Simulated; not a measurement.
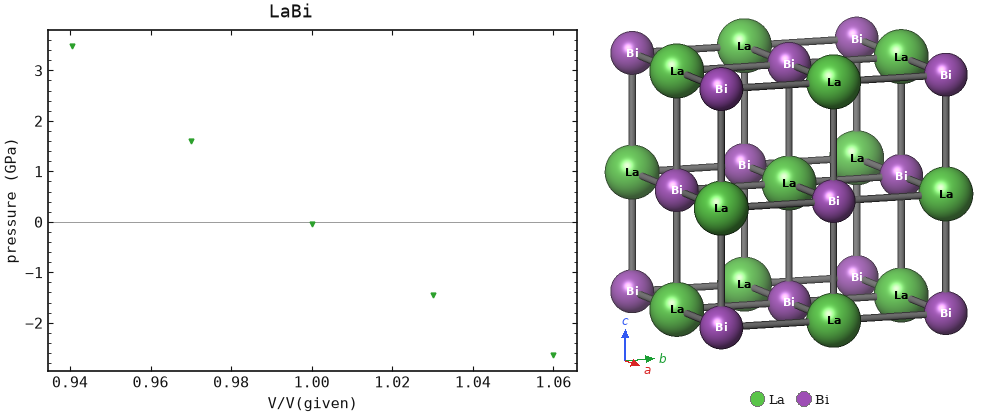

The picture above shows the pressure against V/V(given) for LaBi, space group Fm-3m (No. 225). The conventional cell is drawn beside the plot.

Starting cell:
```
La Bi
1.0
     0.00000    3.33160    3.33160
     3.33160    0.00000    3.33160
     3.33160    3.33160    0.00000
La Bi
1 1
Direct
  0.50000 0.50000 0.50000
  0.00000 0.00000 0.00000
```

Computed with an electronic-structure code: periodic Kohn-Sham DFT of a crystal at fixed atoms, scaled to the stated factor times the given cell; pressure positive in compression. Level: r2SCAN, no spin-orbit coupling.

method frozen-core PAW; relativity scalar; k mesh 11×11×11; occupations Fermi–Dirac; smearing width 0.08 eV; wave cutoff 500 eV; PAW set soft_2.

V(given) is 36.98 Å³/atom.

> Read off the course of the pressure.

It falls from 3.489 GPa at V/V(given) 0.941 to −2.646 GPa at 1.060, and changes sign near 0.999.

> What does the calculation give for the volume at zero pressure from a fit of the pressures?

37 Å³/atom.

Caveats: PAW files made with PBE; no spin-orbit coupling on heavy atoms.

The computed values:

| V/V(given) | pressure (GPa) |
| --- | --- |
| 0.941 | 3.489 |
| 0.970 | 1.605 |
| 1.000 | −0.037 |
| 1.030 | −1.443 |
| 1.060 | −2.646 |

Timing: 5 timed runs behind this (inputs of 2 atoms) needed 16 to 33 s of wall time each (median 17 s), on one thread of Arm Neoverse V1. Launch command: `dft run input.yaml --threads 1 --pin off --max-ram 2048MiB --backend cpu --events-out ev --progress --plain --runs-dir out`. The hosts were shared with other jobs. The program was a development build.
